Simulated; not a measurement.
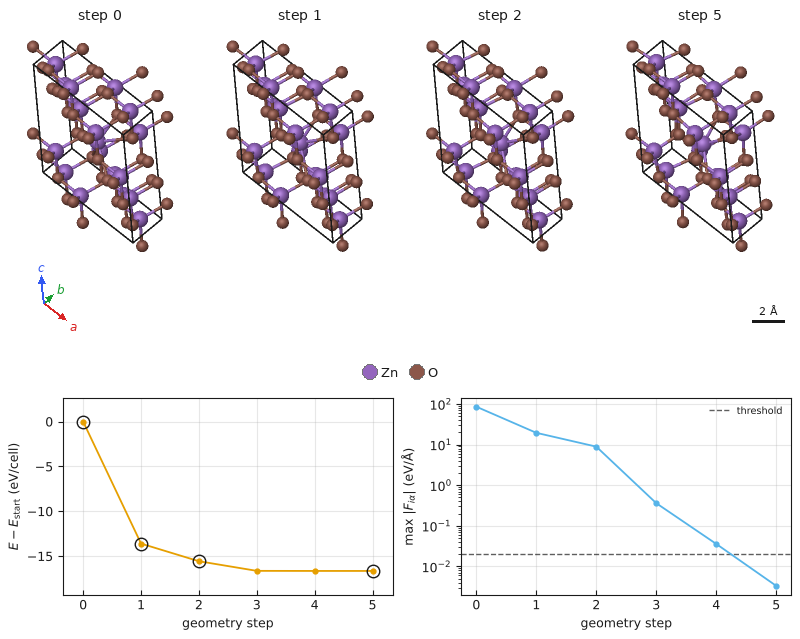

Frames of a relaxation of a defect cell of composition Zn$_{15}$O$_{16}$ (started half-way along a vacancy jump, in the symmetry of that start), marked on the history of the run. Style: ball-and-stick. Shown: the cell of the calculation (origin shifted), slightly off an axis.

These are results of an electronic-structure code, DFT PBE, scalar-relativistic, plane waves, PAW, not measurements. Set-up: plane-wave cutoff 420 eV; k-point mesh 4 × 4 × 4; occupations gaussian; smearing width 0.05 eV; no spin polarisation; atoms relaxed in a fixed cell; force threshold 0.02 eV/Å; at most 60 steps.

Describe the path.

Answer. After 5 geometry steps the energy has fallen by 16.647 eV per cell of the calculation. The largest force component goes from 86 to 0.0033 eV/Å. The atom that moves furthest is a Zn atom (0.43 Å along [1 1 0]). Largest moves by element: Zn 0.43 Å, O 0.29 Å. The cell doesn't change. Near-neighbour distances that change, for instance: O–Zn 1.155 → 1.875 Å, O–Zn 2.582 → 2.291 Å, O–Zn 2.000 → 1.914 Å, O–Zn 2.000 → 1.944 Å. Among the angles between lasting bonds that change: O–Zn–O 109.5° → 95.7°, O–Zn–O 109.5° → 119.6°, Zn–O–Zn 109.5° → 119.0°. From step 0 to 1: a Zn atom moves most (0.19 Å), energy −13.599 eV per cell of the calculation. From step 1 to 2: a Zn atom moves most (0.08 Å), energy −1.968 eV per cell of the calculation. From step 2 to 5: a Zn atom moves most (0.16 Å), energy −1.081 eV per cell of the calculation.

Limits of the set-up: the periodic images lie only 8.0 Å apart, so the values are limited by the cell's size.

The PBE relaxation behind this (31 atoms in its input) took 3.6 min of wall time on 4 threads of Intel Xeon at 2.3 GHz, with a peak memory of 2 GiB. Command: `dft run input.yaml --threads 4 --pin off --max-ram 2560MiB --backend cpu --events-out ev --progress --plain --runs-dir out`. The host was shared with other jobs. The program was a development build.
